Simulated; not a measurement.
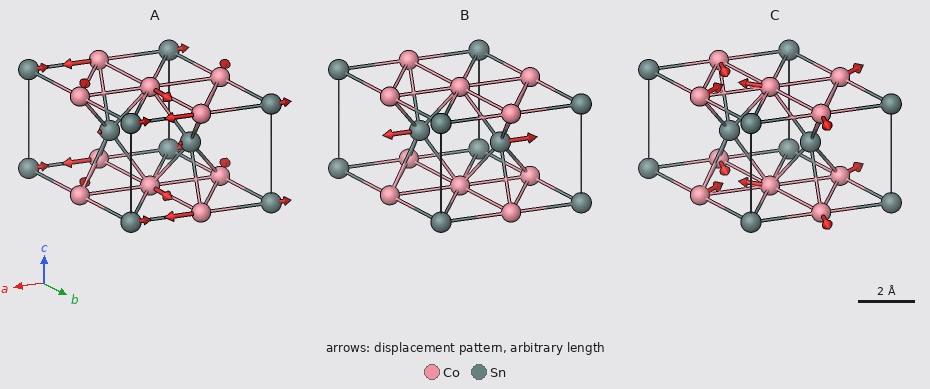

Modes of a crystal of CoSn, space group P6/mmm (No. 191), at the zone centre (one member of each degenerate set). The red arrows are the displacements of the atoms (eigenvector over the root of the mass), of arbitrary overall length and sign. The picture is a ball-and-stick view of the cell of the calculation, seen from a free direction.

Computed with DFT PBEsol, scalar-relativistic, plane waves, PAW.

Give the symmetry species and the selection rules of each.

Answer. A is E₁u, infrared-active by symmetry (249 cm⁻¹). B is E₂g, Raman-active by symmetry (170 cm⁻¹). C is B₂u, silent by symmetry (neither infrared- nor Raman-active) (269 cm⁻¹). The crystal has a centre of inversion, so no mode is both. In a metal the free carriers screen the infrared response.

Limits of the set-up: an element that often carries a moment was run without spin polarisation.

The PBEsol phonon run behind this needed 7.8 min of wall time on 2 threads of Intel Xeon Platinum 8375C (Ice Lake), with a peak memory of 2.2 GiB. The host was shared, so the time is rough. The program was a development build.
